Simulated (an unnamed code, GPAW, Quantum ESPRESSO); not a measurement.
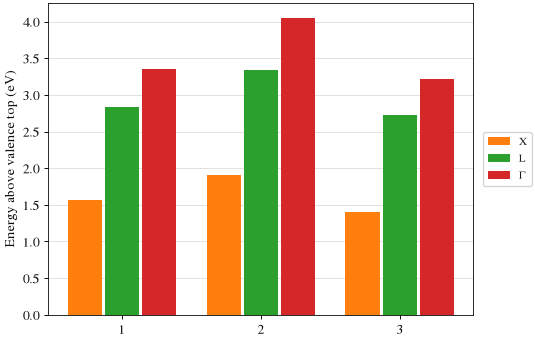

Lowest conduction level at each named k point, counted from the valence-band top at Γ, by several methods on one cell of zincblende AlP, space group F-43m, 2 atoms in the primitive cell; cubic a = 5.451 Å. All runs are without spin-orbit coupling and carry no moments.

Which column is which method? They are PBE, r2SCAN and PBEsol.

Answer. 1 is PBE; 2 is r2SCAN; 3 is PBEsol.

```csv
method,program,X (eV),L (eV),Γ (eV)
PBEsol,Quantum ESPRESSO,1.40,2.73,3.21
PBE,unnamed code,1.57,2.84,3.35
r2SCAN,GPAW,1.91,3.34,4.05
```

Do the methods agree on which of these conduction levels is lowest?

Answer. Yes: all put it at X.

Settings. PBEsol: PBEsol with D4 dispersion, PseudoDojo 0.4.1 SR PBE standard, 8×8×8 k mesh, 599 eV cutoff, Fermi-Dirac smearing of 0.05 eV (Quantum ESPRESSO). PBE: unnamed-code PAW, 8×8×8 k mesh, 420 eV cutoff, Gaussian smearing of 0.02 eV (unnamed code). r2SCAN: GPAW PAW data sets (gpaw-data 1.2.1), 6×6×6 k mesh, 450 eV cutoff, Fermi-Dirac smearing of 0.001 eV (GPAW 26.7.0).

These are three of the 4 methods that were run on this cell. The runs come from different programs and meshes, which adds differences of its own. LDA, GGA and most meta-GGA functionals understate gaps. PBEsol: the potentials were made for another functional. PBEsol: the relaxation stopped at its first step, so nothing moved. r2SCAN: energy and the plain gap are those of the semilocal run; the hybrids' values are one shot on its orbitals and mesh. r2SCAN: the PAW data sets were made with another functional. r2SCAN: the k mesh is thin for exact exchange.

Wall time with 2 atoms in the input: PBE single point in the unnamed code, 1.6 s on one thread of Intel Xeon at 2.3 GHz. Time covers all that its run computed. The hosts were shared, and the unnamed code was a development build. Quantum ESPRESSO was version 7.5.
